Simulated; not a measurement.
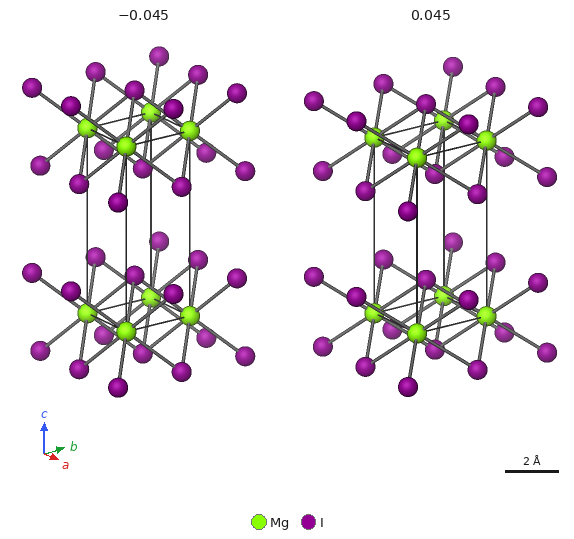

Crystalline MgI2 (set up in P-3m1), under biaxial strain in the a–b plane (c and atoms relaxed), with energies (extrapolated to zero smearing) counted from the relaxed crystal, which is the row at zero. The picture shows the first and the last member. The picture is a ball-and-stick view of the cell of the calculation, seen slightly off an axis.

Computed with an electronic-structure code: DFT PBEsol, scalar-relativistic, plane waves, PAW. Settings: plane-wave cutoff 420 eV; k-point mesh 6 × 6 × 4; occupations gaussian; smearing width 0.02 eV; no spin polarisation; force threshold 0.008 eV/Å.

```csv
strain,energy (meV/atom),a (Å),c (Å),band gap (eV)
−0.045,27.51,3.945,7.194,3.28
−0.03,11.69,4.007,7.139,3.38
−0.015,?,?,?,?
0.0,0.00,4.131,7.024,3.52
0.015,2.55,4.193,6.962,3.46
0.03,9.82,4.255,6.898,3.32
0.045,21.24,4.317,6.826,3.11
```

Estimate the missing row from the others, and compare with the calculation.

Answer. A parabola through three neighbouring rows (−0.045, −0.03, 0.0) gives, with Lagrange weights, (−0.3333)(27.51) + (1.0000)(11.69) + (0.3333)(0.00) = 2.52 meV/atom. The calculation gives 2.81 meV/atom (a = 4.069 Å, c = 7.085 Å). The estimate is 0.29 meV/atom too low. For the gap a parabola through the rows −0.045, −0.03, 0.0 gives 3.46 eV, and the calculation 3.46 eV (semilocal gaps, lower than measured ones as a rule). From the first member to the last: I–Mg 2.863 → 2.962 Å.

The whole series:

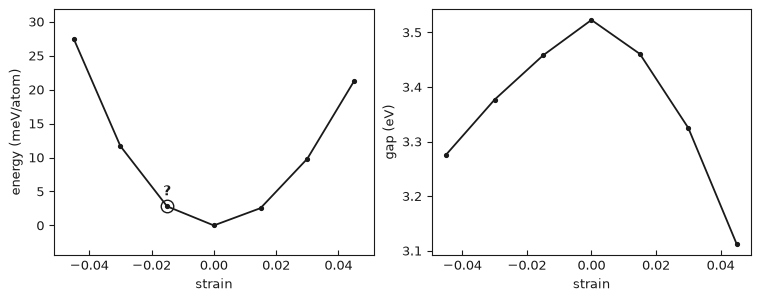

Whether another phase lies lower wasn't checked.

Limits of the set-up: without a dispersion correction the spacing of layers or molecules that only dispersion holds together is unreliable.

Wall time of the runs with 3 atoms in the input, where recorded: PBEsol single point, 3.4 s on one thread of Arm Neoverse V2; PBEsol cell relaxation (6 runs), 16 to 26 s each on one thread of Arm Neoverse V1. Launch command: `dft run input.yaml --threads 1 --pin off --max-ram 2560MiB --backend cpu --events-out ev --progress --plain --runs-dir out`. The times give a sense of scale, and aren't a controlled comparison. The hosts were shared with other jobs. The program was a development build.
